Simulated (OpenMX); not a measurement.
# A series of single points on CrBr2

System: CrBr2 (C2/m, 3 atoms in the cell).
Method: Kohn-Sham DFT of a periodic cell, PBE, OpenMX 2013 PBE set, spin-polarised (OpenMX 3.8.5).

The 7 runs differ only in the geometry, by an even scaling of the cell at fixed fractional positions. The structure derives from a Materials Project entry.

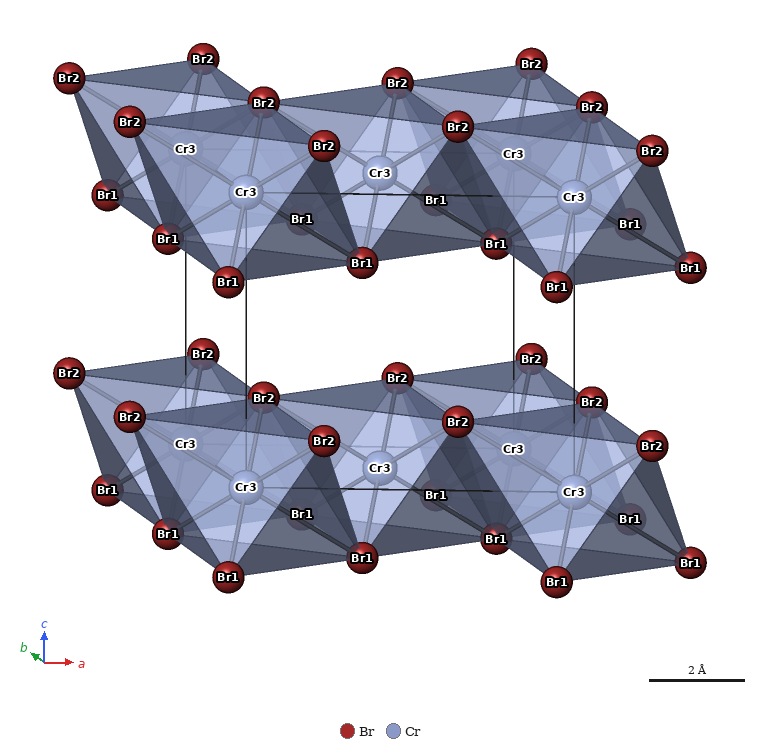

Figure 1. The structure of run 4 (polyhedral view of the cell 2 times as large as that of the calculation, set on its symmetry axes, seen slightly off an axis; polyhedra are completed across the faces of the cell; atoms are numbered from 1 in the order of the input).

**Input of run 4**
```
System.CurrrentDirectory             ./
System.Name                          CrBr2
DATA.PATH                            ./DFT_DATA13
level.of.stdout                      1
level.of.fileout                     0
Species.Number                       2
<Definition.of.Atomic.Species
  Br  Br7.0-s3p2d1           Br_PBE13
  Cr  Cr6.0-s2p2d1           Cr_PBE13
Definition.of.Atomic.Species>

Atoms.Number                         3
Atoms.SpeciesAndCoordinates.Unit     FRAC
<Atoms.SpeciesAndCoordinates
    1  Br    0.3542260000    0.3542260000    0.7667720000   3.500  3.500
    2  Br    0.6457740000    0.6457740000    0.2332280000   3.500  3.500
    3  Cr    0.0000000000    0.0000000000    0.0000000000   8.500  5.500
Atoms.SpeciesAndCoordinates>

Atoms.UnitVectors.Unit               Ang
<Atoms.UnitVectors
     3.7446690000   -1.8310550000    0.0000000000
     3.7446690000    1.8310550000    0.0000000000
    -0.7268470000    0.0000000000    6.4659460000
Atoms.UnitVectors>

scf.XcType                           GGA-PBE
scf.SpinPolarization                 on
scf.ElectronicTemperature            580.226
scf.energycutoff                     400.0
scf.maxIter                          160
scf.EigenvalueSolver                 band
scf.Kgrid                            9 9 5
scf.Mixing.Type                      rmm-diisk
scf.Init.Mixing.Weight               0.01
scf.Min.Mixing.Weight                0.001
scf.Max.Mixing.Weight                0.2
scf.Mixing.History                   40
scf.Mixing.StartPulay                15
scf.criterion                        1.0e-8
MD.Type                              nomd
```

Command:
```bash
openmx CrBr2.dat -nt 1 > CrBr2.std
```

Lattice vectors (Å) and fractional positions of run 4:
```
   3.744669   -1.831055    0.000000
   3.744669    1.831055    0.000000
  -0.726847    0.000000    6.465946
Br  0.354226  0.354226  0.766772
Br  0.645774  0.645774  0.233228
Cr  0.000000  0.000000  0.000000
```

Run 6 has the same physical settings and fractional positions; its lattice vectors (Å) are:
```
   3.793947   -1.855151    0.000000
   3.793947    1.855151    0.000000
  -0.736412    0.000000    6.551034
```

**Results, with one run withheld**

```tsv
run	volume per atom (Å³)	free energy per atom, from the lowest run given (meV)	gap on the mesh (eV)
1	27.783	9.58	0.54
2	28.374	2.96	0.53
3	28.966	0.00	0.53
4	29.557	0.30	0.52
5	30.148	3.49	0.51
6	30.739	?	?
7	31.330	17.32	0.50
```

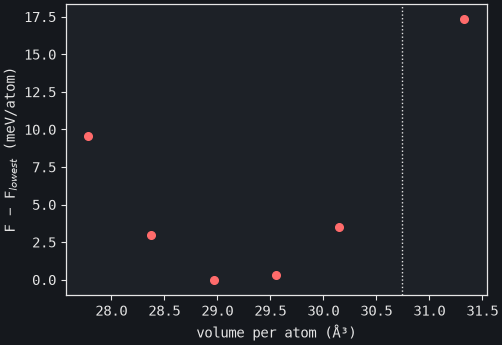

Figure 2. Free energy per atom of the runs given; the dotted line marks run 6.

Fit the runs given and predict run 6.

A cubic polynomial in V^(−2/3) (the Birch–Murnaghan form), fitted to the 6 runs given, misses them by under 0.01 meV per atom. With x = V^(−2/3) − 0.10517 Å⁻², it reads F = −0.18843 − 435.06 x + 7.6358e+05 x² + 2.8113e+06 x³ (meV per atom). At run 6 it gives 9.26 meV per atom, and the run itself gives 9.26. The fit has its minimum at 29.201 Å³ per atom, where V d²F/dV² gives 41.5 GPa. Cell shape and fractional positions are held, so this is the stiffness under even scaling; the relaxed bulk modulus wasn't computed and can be far lower in a crystal of layers, chains or molecules like this one. The gap on the mesh goes, without turning, from 0.54 eV in run 1 to 0.50 eV in run 7; run 6 has 0.51 eV. These are gaps of this functional on this mesh, which can miss the band edges; they aren't the measured gap.

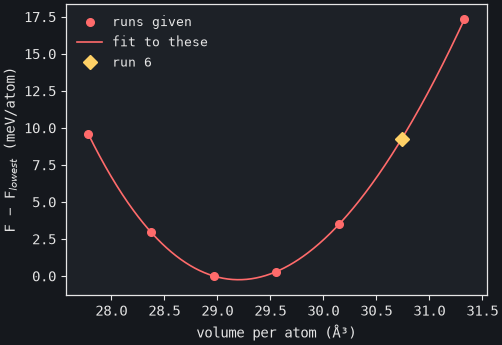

Figure 3. The fit and the withheld run.

**Some lines of the output (run 6)**
```
[...]
  Cell_Volume =    622.309943799550 (Bohr^3)
        Total energy (Hartree) at MD = 1
   kloop=0
   kloop=1
   kloop=202
```

Notes: With a small basis of atomic orbitals these values can differ much from converged plane-wave results.

Timing: 7 timed runs behind this (PBE single point; inputs of 3 atoms) needed 75 to 90 s of wall time each (median 83 s), on one thread of Arm Neoverse V2. The hosts were shared with other jobs.
